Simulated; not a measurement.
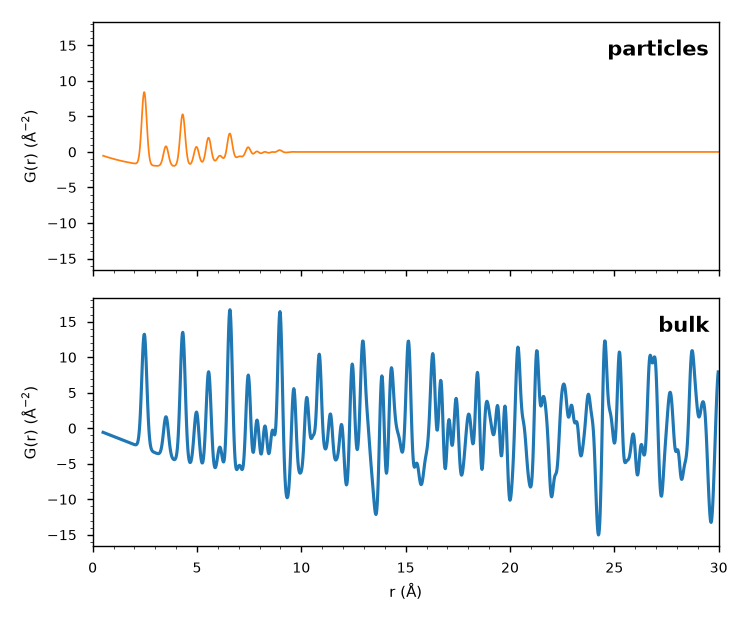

The curve is a calculated X-ray PDF: distances of the static structure, each pair weighted by the product of the atomic numbers (X-ray weights at Q = 0), broadened by Gaussians with σ = 0.12 Å, for spherical particles of Fe with the bulk structure: the bulk G(r) is multiplied by the envelope of a sphere of diameter D, 1 − 3r/2D + r³/2D³, with no surface relaxation. The number density is 0.0916 atoms per Å³. It is based on the input geometry of an electronic-structure calculation (not necessarily at equilibrium).

### Estimate the particle diameter.

About 10 Å (1.0 nm): the signal is half of the bulk amplitude at r ≈ 3.5 Å and vanishes at r = D, fading from view somewhat earlier.

### Roughly how many atoms does one particle hold?

About 48 (number density 0.0916 Å⁻³ times πD³/6).

Time and hardware: the calculation behind this (2 atoms in its input) took 17 s of wall time on 2 threads (processor not recorded). The program was a development build.
